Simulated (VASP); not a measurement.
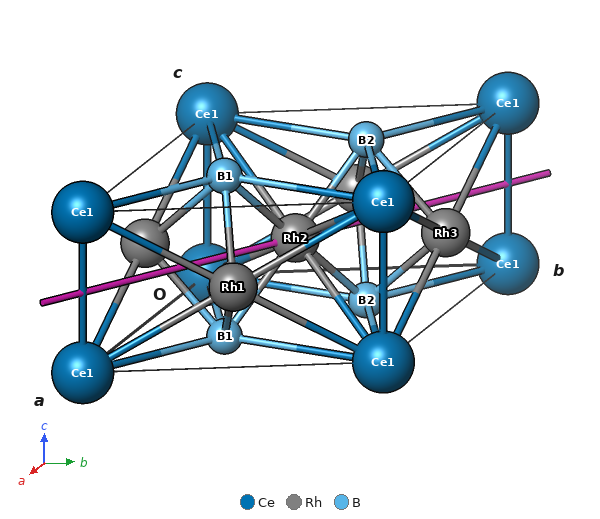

Crystal: CeB2Rh3, coordinates from a relaxation with VASP, VASP Kohn-Sham DFT of a periodic cell, PBEsol with D4, VASP PAW PBE potentials, recommended. The coloured rod is the axis of a symmetry operation of the crystal. All values are computed from the atomic coordinates in the standard setting (tolerance 0.002 Å).

a = 5.378 Å, b = 5.378 Å, c = 3.058 Å, α = 90.00°, β = 90.00°, γ = 120.00°.

```csv
atom,x,y,z
Ce1,0.0000,0.0000,0.0000
Rh1,0.0000,0.5000,0.5000
Rh2,0.5000,0.5000,0.5000
Rh3,0.5000,0.0000,0.5000
B1,0.6667,0.3333,0.0000
B2,0.3333,0.6667,0.0000
```

Take the operation x, y, z → −y+1, −x+1, −z+1.

### What kind of operation is it, and where does it lie?

It is a 2-fold rotation, about the line along [−1 1 0] through (1/2, 1/2, 1/2).

### Onto which atom does it carry each atom (up to whole multiples of a, b and c)?

Ce1 → Ce1, Rh1 → Rh3, Rh2 → Rh2, Rh3 → Rh1, B1 → B1, B2 → B2.

### What is the crystal's space group?

No. 191, P6/mmm.

The PBEsol+D4 cell relaxation behind this (6 atoms in its input) took 35 min of wall time on one MPI rank of Intel Xeon Platinum 8375C (Ice Lake). Command: `mpirun -np 1 vasp_std > vasp.out`. The host was shared, so the time is rough.
